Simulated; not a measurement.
# Tl3SbS3: what the fields show

```yaml
crystal:
  lattice:
    - [9.66852, 0.00000, 0.00000]
    - [-4.83426, 8.37319, 0.00000]
    - [0.00000, 0.00000, 7.52452]
  atoms:
    - { symbol: Tl, position: [0.46291, 0.92582, 0.09841] }
    - { symbol: Tl, position: [0.12958, 0.25916, 0.43174] }
    - { symbol: Tl, position: [0.79625, 0.59249, 0.76508] }
    - { symbol: Tl, position: [0.07418, 0.53709, 0.09841] }
    - { symbol: Tl, position: [0.74084, 0.87042, 0.43174] }
    - { symbol: Tl, position: [0.40751, 0.20375, 0.76508] }
    - { symbol: Tl, position: [0.46291, 0.53709, 0.09841] }
    - { symbol: Tl, position: [0.12958, 0.87042, 0.43174] }
    - { symbol: Tl, position: [0.79625, 0.20375, 0.76508] }
    - { symbol: Sb, position: [0.66667, 0.33333, 0.32593] }
    - { symbol: Sb, position: [0.33333, 0.66667, 0.65926] }
    - { symbol: Sb, position: [0.00000, 0.00000, 0.99260] }
    - { symbol: S, position: [0.40988, 0.20494, 0.17056] }
    - { symbol: S, position: [0.07655, 0.53827, 0.50389] }
    - { symbol: S, position: [0.74322, 0.87161, 0.83722] }
    - { symbol: S, position: [0.79506, 0.59012, 0.17056] }
    - { symbol: S, position: [0.46173, 0.92345, 0.50389] }
    - { symbol: S, position: [0.12839, 0.25678, 0.83722] }
    - { symbol: S, position: [0.79506, 0.20494, 0.17056] }
    - { symbol: S, position: [0.46173, 0.53827, 0.50389] }
    - { symbol: S, position: [0.12839, 0.87161, 0.83722] }
```

Space group R3m; a structure from a database of computed crystals, not necessarily the ambient phase.

The calculation used DFT PBE, plane waves, PAW.

Core electrons are frozen (PAW), and the valence fields are smoothed inside the atomic spheres.

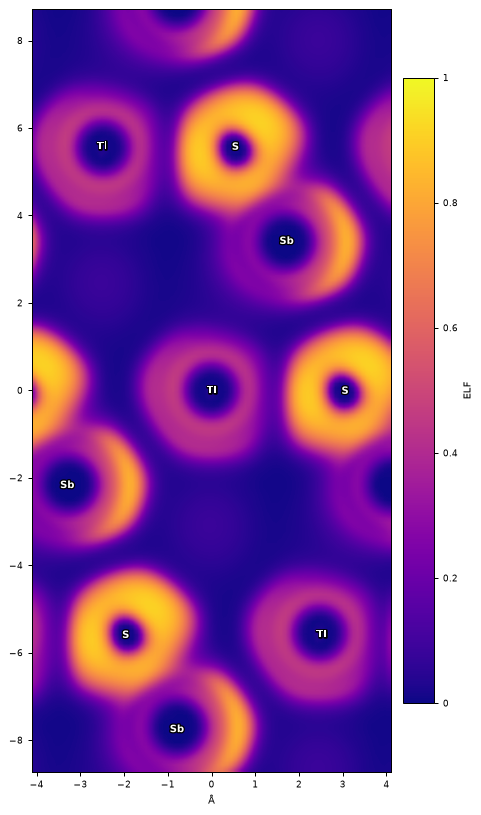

Figure 1. Electron localisation function on the (110) plane of the conventional cell.

Question: Interpret the plot.

Answer:
- The section cuts through Tl, Sb and S sites.
- Sb–S (2.45 Å): the ELF peaks at about 0.80 in the valence shell of S, 0.9 Å from its nucleus, and is about 0.60 at the midpoint.
- Tl–S (3.05 Å): the ELF peaks at about 0.90 in the valence shell of S, 0.8 Å from its nucleus, and drops to about 0.15 between the two atoms.
- The ELF also peaks beside Sb, away from the bonds: lone-pair regions.

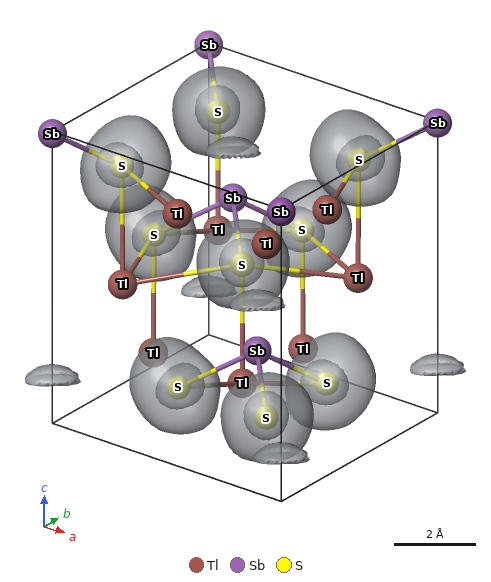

Figure 2. Isosurface of the ELF at 0.75 (grey), seen slightly off an axis. Only the valence region is drawn (cores and ρ < 0.01 e/Å³ removed). Sticks mark near contacts.

Question: What do the ELF domains correspond to?

Answer: The surface consists of three lobes on Sb, pointing away from the bonds (lone pairs) and nine regions wrapped around S (the valence shell of each), counted in one cell of 21 atoms. Regions shared between cells count once. Along the contacts the grid gives the following. Tl–S (3.04 Å): the ELF peaks at about 0.85 in the valence shell of S, 0.8 Å from its nucleus, and drops to about 0.15 between the two atoms.

Question: Metal or insulator at this level of theory?

Answer: It is gapped, with a Kohn–Sham gap of 1.7 eV on the k-point mesh (the band edges may lie off the mesh, which would make the gap smaller).

Cost: the run behind this (7 atoms in its input) took 3.3 s on one thread of Intel Xeon 6975P-C (Granite Rapids). The host was shared, so the time is rough. The program was a development build.
